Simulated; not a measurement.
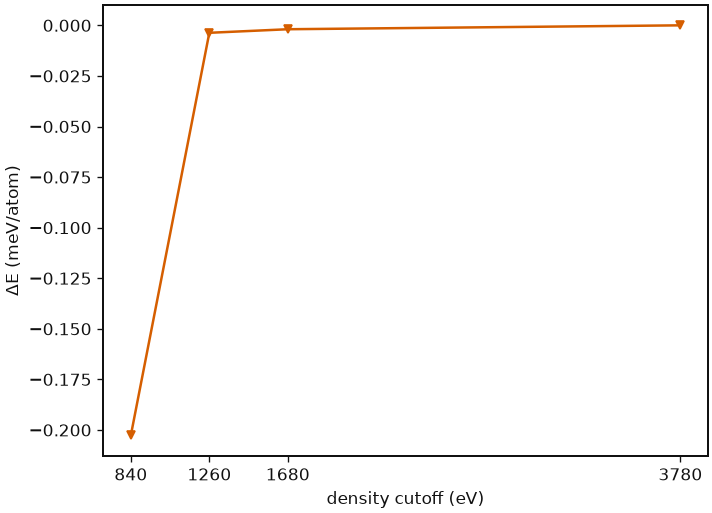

One cell, run at 4 values of the density cutoff.
System: Al$_{2}$Ru (Fddd, 6 atoms in the cell).
Method: DFT PBE, scalar-relativistic, plane waves, PAW; cutoff 420 eV, 10×10×10 k-mesh, Gaussian smearing of 0.01 eV.
ΔE is the free energy less its value at the largest setting, 3780 eV.

**What is enough for the free energy to 1 meV/atom?**

The free energy is within 1 meV/atom of the largest setting's value at every setting shown, 840 eV included. The largest deviation is 0.2 meV/atom.

Run times: 4 timed runs behind this (PBE single point) took 19 to 28 s of wall time each, on one thread of Intel Xeon Platinum 8259CL (Skylake/Cascade Lake) or Intel Xeon Platinum 8488C (Sapphire Rapids). Shared hosts; development build.
